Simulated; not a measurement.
# SrO: what the fields show

Input file:

```
crystal:
  lattice:
    - [3.5769478779, 0.0, 0.0]
    - [-1.788473939, 3.0977277303, 0.0]
    - [0.0, 0.0, 6.2426216355]
  atoms:
    - { symbol: Sr, position: [0.3333333333, 0.6666666667, 0.25] }
    - { symbol: Sr, position: [0.6666666667, 0.3333333333, 0.75] }
    - { symbol: O, position: [-0.0544144042, -0.0690183317, 0.0] }
    - { symbol: O, position: [0.0544144042, 0.0690183317, 0.5] }
basis:
  ecutwfc: 520.0
kpoints:
  mp_grid: { grid: [9, 9, 4] }
hamiltonian:
  xc: pbe
scf:
  occupations: { method: gaussian, width: 0.05 }
output:
  forces: true
  stress: true
  eigenvalues: true
  write_density: true
  write_potential: true
  elf: true
  volumetric_format: npy
```

Launched as:

```sh
dft run input.yaml --threads 1 --pin off --max-ram 2048MiB --backend cpu --events-out ev --progress --plain --runs-dir out
```

Below, planes, directions and counts refer to the conventional cell (a = 3.58 Å, b = 6.24 Å, c = 3.58 Å, α = 90.00°, β = 120.00°, γ = 90.00°).

Space group P2₁; a cell that goes back to a database of computed crystals (as listed there, or changed since), not necessarily the ambient phase; not relaxed (largest force 0.5 eV/Å).

Theory: DFT PBE, scalar-relativistic, plane waves, PAW.

In a PAW calculation such maps are meaningful between the atoms, not at the nuclei.

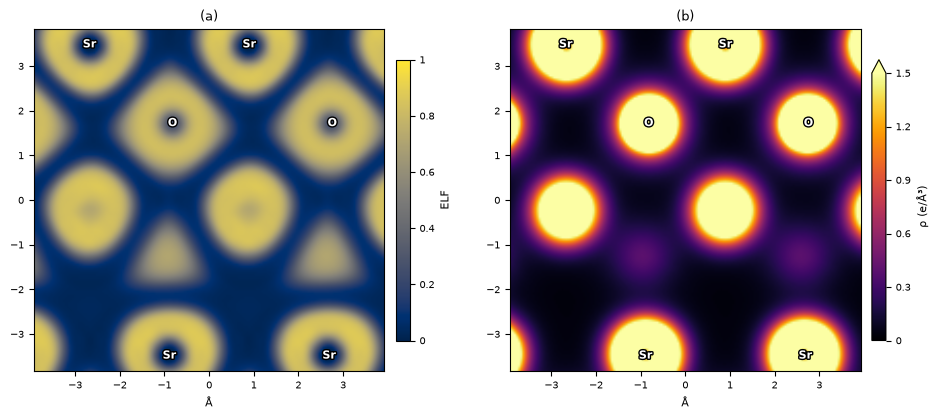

Figure 1. (a) electron localisation function; (b) valence electron density on the (011) plane of the conventional cell.

**Read the bonding off the picture.**

Atoms in the plane: Sr and O. Atoms just off the plane (Sr, 0.5 Å away) can leave unmarked features too. Sr–O (2.56 Å): ρ is about 0.24 e/Å³ halfway; the ELF is about 0.10 at the midpoint; an ionic contact with no shared pair. Between the atoms the lowest density in this plane is 0.03 e/Å³. The features right at Sr lie inside the PAW spheres, where the map follows smoothed inner orbitals and isn't to be read closely.

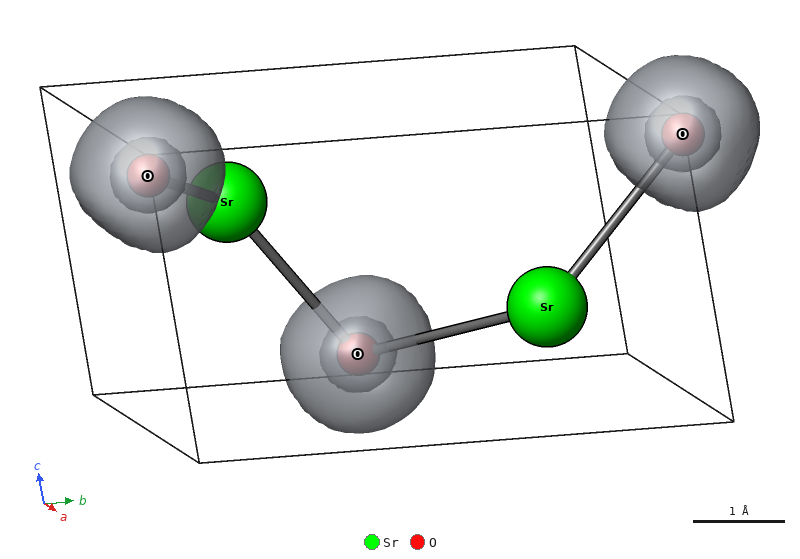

Figure 2. Isosurface of the ELF at 0.75 (grey), seen slightly off an axis. Core shells and regions of very low density are left out. Sticks mark near contacts.

**Where are the electrons localised?**

The ELF exceeds this value in two regions wrapped around O (the valence shell of each), counted in one cell of 4 atoms. Any copies at cell faces, edges or corners count once. Along the contacts the grid gives the following. Sr–O (2.42 Å): the ELF is about 0.10 at the midpoint (a closed-shell, largely ionic contact).

**Metal or insulator at this level of theory?**

It is gapped, with a Kohn–Sham gap of 3.1 eV on the k-point mesh, an upper bound to the gap of this method.

The PBE single point behind this (4 atoms in its input) took 47 s (wall time) on one thread of Arm Neoverse N1, with a peak memory of 0.48 GiB. The host was shared, so the time is rough. The program was a development build.
